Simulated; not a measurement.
**Ge2Sb2Te5: densities and their changes**

Space group P-3m1. The cell comes from a database of computed structures, not from a measurement.

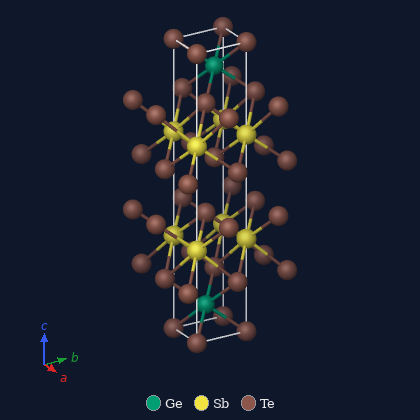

The conventional cell.

The calculation's input:

```
crystal:
  lattice:
    - [4.2940644248, 0.0, 0.0]
    - [-2.1470322124, 3.7187688774, 0.0]
    - [0.0, 0.0, 17.101346]
  atoms:
    - { symbol: Ge, position: [0.33333333, 0.66666667, 0.897105] }
    - { symbol: Ge, position: [0.66666667, 0.33333333, 0.102895] }
    - { symbol: Sb, position: [0.0, 0.0, 0.679932] }
    - { symbol: Sb, position: [0.0, 0.0, 0.320068] }
    - { symbol: Te, position: [0.0, 0.0, 0.0] }
    - { symbol: Te, position: [0.66666667, 0.33333333, 0.798458] }
    - { symbol: Te, position: [0.33333333, 0.66666667, 0.201542] }
    - { symbol: Te, position: [0.33333333, 0.66666667, 0.580108] }
    - { symbol: Te, position: [0.66666667, 0.33333333, 0.419892] }
basis:
  ecutwfc: 500
  fft_grid_basis: typed
kpoints:
  mp_grid: { grid: [9, 9, 2] }
hamiltonian:
  xc: pbe
  pseudopotentials: { kind: paw }
scf:
  occupations: { method: gaussian, width: 0.05 }
output:
  forces: true
  stress: true
  eigenvalues: true
  bader: true
  write_density: true
  volumetric_format: npy
  elf: true
```

Run with:

```sh
dft run input.yaml --threads 2 --pin off --max-ram 4096MiB --backend cpu --events-out ev --progress --plain --runs-dir out
```

The picture shows the conventional cell (a = 4.29 Å, b = 4.29 Å, c = 17.10 Å, α = 90.00°, β = 90.00°, γ = 120.00°).

These are results of an electronic-structure code, DFT PBE, scalar-relativistic, plane waves, PAW, not measurements.

Core electrons are frozen (PAW), so the maps are meaningful between the atoms, not at the nuclei.

## 1. Bonding charge

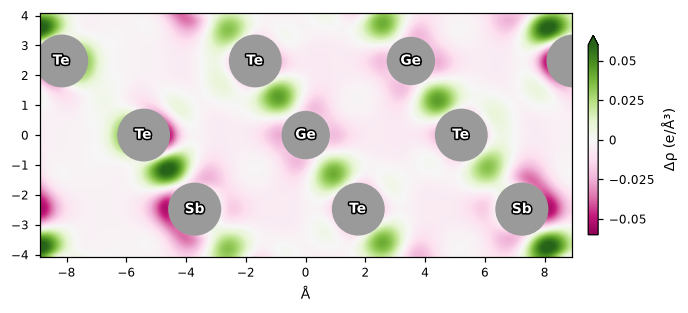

*Deformation density (self-consistent density less superposed neutral spherical atoms): a map on the (110) plane of the conventional cell, with grey discs over the atomic cores. Cores are masked to 0.8 Å (Ge), 0.9 Å (Sb) and 0.9 Å (Te).*

> What does the deformation density say about the bonding?

Ge–Te (3.00 Å): Δρ is +0.04 e/Å³ at the midpoint.
Sb–Te (3.01 Å): Δρ is +0.06 e/Å³ at the midpoint.
Over the whole cell, outside the masked cores, the largest gain, 0.07 e/Å³, lies 1.4 Å from a tellurium nucleus and 1.6 Å from an antimony one, and the largest loss, 0.05 e/Å³, lies 1.0 Å from an antimony nucleus.
In all about 0.13 e an atom is rearranged against the free atoms.
Bader charges: Ge +0.42, Sb +0.54 and Te −0.44 to −0.31 e.

## 2. States by energy

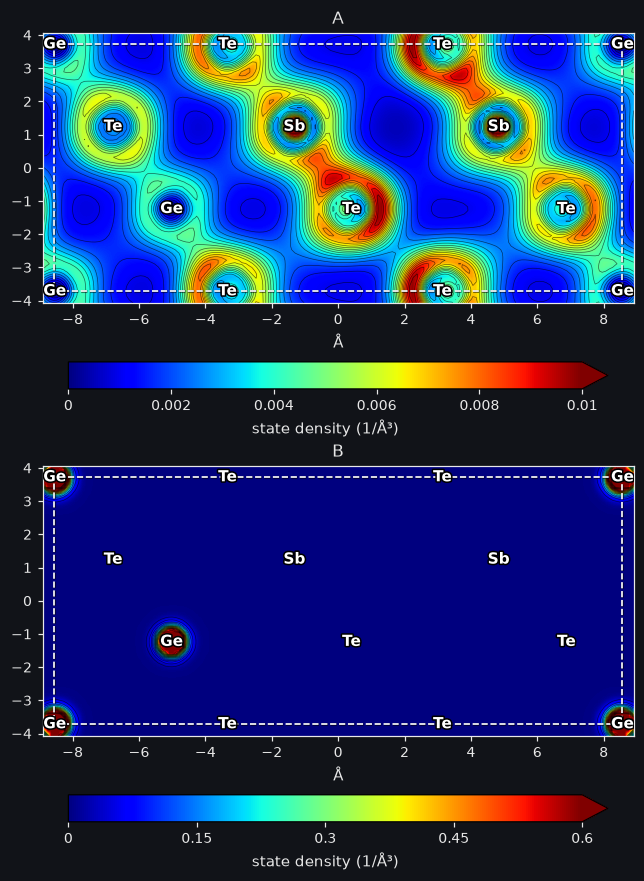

Ge2Sb2Te5: densities of the states in two energy windows, on the (110) plane of the conventional cell.

> The windows, about the valence-band maximum, are −24.99 to −24.92 eV and −6.4 to −3.1 eV. Which panel shows which?

Panel A: −6.4 to −3.1 eV, the middle third of the upper valence band, mainly Te 5p (55 %), Sb 5p (25 %) and Ge 4p (15 %).
Panel B: −24.99 to −24.92 eV, a separate group of bands (semicore or deep states), mainly Ge 3d (over 95 %).
The characters are Löwdin shares on a minimal set of atomic orbitals.

## 3. Change of volume

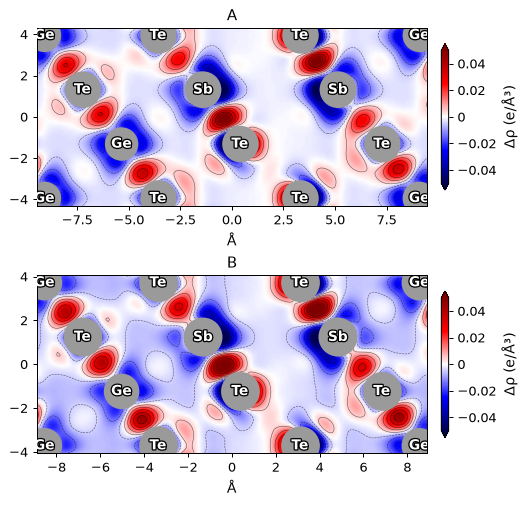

Ge2Sb2Te5: deformation density on the (110) plane of the conventional cell at two volumes, with the same fractional coordinates and one colour scale. Grey discs cover the cores.

> Which panel is the larger cell, by how much, and what changes?

A is the larger cell: A has 120 % of the volume of B. From B to A, Ge–Te goes from 3.00 to 3.19 Å, and Δρ at its midpoint from +0.04 to +0.03 e/Å³. From B to A, Sb–Te goes from 3.01 to 3.20 Å, and Δρ at its midpoint from +0.06 to +0.05 e/Å³. The pressure is 0.3 GPa in B and −5.7 GPa in A. Bader charges in B: Ge +0.42, Sb +0.54 and Te −0.44 to −0.31 e; in A: Ge +0.48, Sb +0.54 and Te −0.49 to −0.30 e. The rearranged charge is 0.13 e an atom in B and 0.14 e in A. The scaled cell isn't relaxed: forces reach 1.0 eV/Å.

## 4. Moving an atom

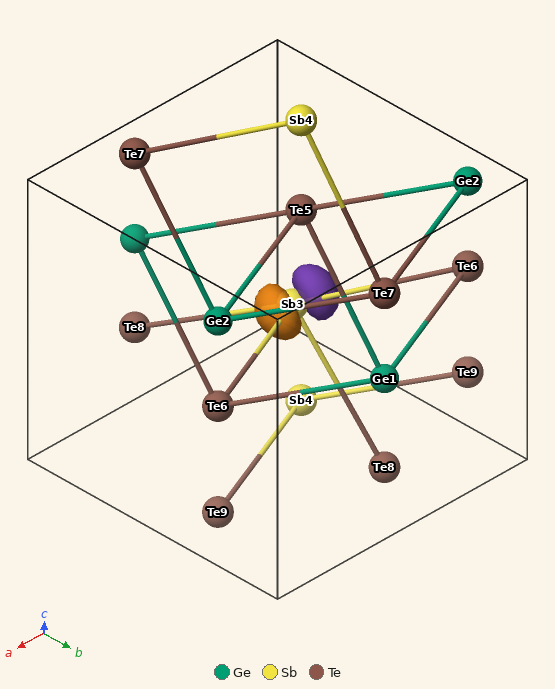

Ge2Sb2Te5: one atom of the 9-atom cell (and its periodic copies) was moved a little. Density after less density before, orange at +2 and purple at −2 e/Å³, seen along [111]; cell a = 4.29 Å, b = 4.29 Å, c = 17.10 Å, α = 90.00°, β = 90.00°, γ = 120.00°. The lobes lie largely inside the PAW sphere, where the density is a smoothed one.

> Which atom moved, and which way?

Sb3 moved towards the orange lobe, down and to the left in the picture. In the run the shift was 0.15 Å along [1 0 0] in the axes of the cell drawn.

> How much does the computed force on the atom change?

The force on it changes by 0.34 eV/Å along the move, against it: a stiffness of about 2.3 eV/Å² for this sublattice shift.

## 5. Putting it together

The two pressures give a mean stiffness −ΔP/Δln V of about 33 GPa over this range, with the atoms held at their fractional positions.

Run times: 88 s (base cell), 64 s (state densities), 88 s (scaled cell) and 4.2 min (moved atom), on 2 threads of Arm Neoverse N1, with other jobs on the host.
